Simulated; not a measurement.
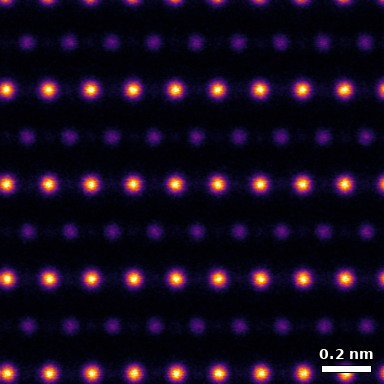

Z-contrast image of BaTiO3 (Pm-3m, No. 221) along [210]. The image is simulated as a sum over atoms of Z^1.7, blurred by a 0.50 Å probe (no channelling). The probe carries 25 % of its weight in a tail 2.5 times as wide. Shot noise and a slight drift were added. Model: the geometry relaxed with DFT, PAW plane waves, pbe.

Q: Describe what the image shows.

A: The columns repeat on a rectangular net of 1.80 × 4.02 Å (plane group p2mm). The brightest columns hold 1 Ba per repeat; in falling brightness follow 1 Ti + 1 O (about 25 %). Brightness is counted from the darkest point of the image. The O columns make no clear peak of their own: they are too faint or too near a brighter column. The shortest distance between visible columns is 1.80 Å in projection. Along the beam the structure repeats every 8.99 Å.

Timing: the run behind this (5 atoms in its input) took 27 s of wall time on 2 threads of Arm Neoverse V2. The host was shared with other jobs. The program was a development build.
